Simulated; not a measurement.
System: TaS₂, space group P-3m1 (No. 164).

Starting cell:
```
Ta S
1.0
     3.35000    0.00000    0.00000
    -1.67500    2.90119    0.00000
     0.00000    0.00000    5.86000
Ta S
1 2
Direct
  0.00000 0.00000 0.00000
  0.33333 0.66667 0.25000
  0.66667 0.33333 0.75000
```

Input of one of the runs behind the figure:
```
crystal:
  lattice:
    - [3.3500021206, 0.0, 0.0]
    - [-1.6750010603, 2.9011869392, 0.0]
    - [0.0, 0.0, 5.86]
  atoms:
    - { symbol: Ta, position: [0.0, 0.0, 0.0] }
    - { symbol: S, position: [0.3333333333, 0.6666666667, 0.25] }
    - { symbol: S, position: [0.6666666667, 0.3333333333, 0.75] }
kpoints:
  mp_grid: { grid: [8, 8, 4] }
  band_path:
    path:
      - [0.0, 0.0, 0.0]
      - [0.5, 0.0, 0.0]
      - [0.3333333333, 0.3333333333, 0.0]
      - [0.0, 0.0, 0.0]
      - [0.0, 0.0, 0.5]
      - [0.5, 0.0, 0.5]
      - [0.3333333333, 0.3333333333, 0.5]
      - [0.0, 0.0, 0.5]
      - [0.5, 0.0, 0.5]
    npoints: 14
scf:
  occupations: { method: fermi_dirac, width: 0.02 }
hamiltonian:
  xc: pbesol
  pseudopotentials: { kind: paw }
output:
  forces: true
  stress: true
  eigenvalues: true
  efg: { contact_densities: true }
  populations: true
  bader: true
  dos: { projected: true, de: 0.2, e_range: [-14, 8] }
  write_density: true
  write_potential: true
  elf: true
  volumetric_format: npy
```

Command:
```bash
dft run input.yaml --threads 1 --pin off --max-ram 4096MiB --backend cpu --events-out ev --progress --plain --runs-dir out
```

Calculation: periodic Kohn-Sham DFT of a crystal at fixed atoms, scaled to the stated factor times the given cell; pressure positive in compression. Level: PBEsol.

| setting | value |
| --- | --- |
| method | frozen-core PAW |
| relativity | scalar |
| k mesh | 8×8×4 |
| occupations | Fermi–Dirac |
| smearing width | 0.02 eV |
| wave cutoff | 420 eV |
| PAW set | soft_2 |

V(given) is 18.98 Å³/atom.

What does the calculation give for the pressure against V/V(given)? The V/V(given) takes the values 0.94, 0.98, 1.00, 1.01, 1.04.

The pressure falls from 14.8 GPa at V/V(given) 0.94 to −1.1 GPa at 1.04, and changes sign near 1.03. The volume at zero pressure from a fit of the pressures is 19.6 Å³/atom. The bulk modulus from that fit is 131 GPa.

```csv
V/V(given),pressure (GPa)
0.94,14.8
0.98,7.5
1.00,4.3
1.01,2.9
1.04,-1.1
```

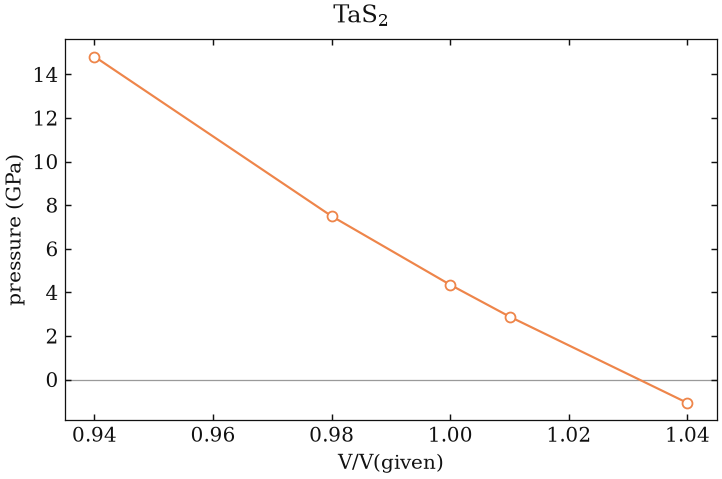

Keep in mind: PAW files made with PBE; field gradient without spin-orbit coupling on heavy atoms; no gap: field gradients move with the k mesh; no spin-orbit coupling on heavy atoms; shape and atomic fractions are frozen while scaling, which makes layered, chain and framework solids too stiff.

Cost: 5 timed runs behind this (inputs of 3 atoms) needed 2.1 to 24 s of wall time each (median 2.4 s), on one thread of Intel Xeon 6975P-C (Granite Rapids). The hosts were shared with other jobs. The program was a development build.
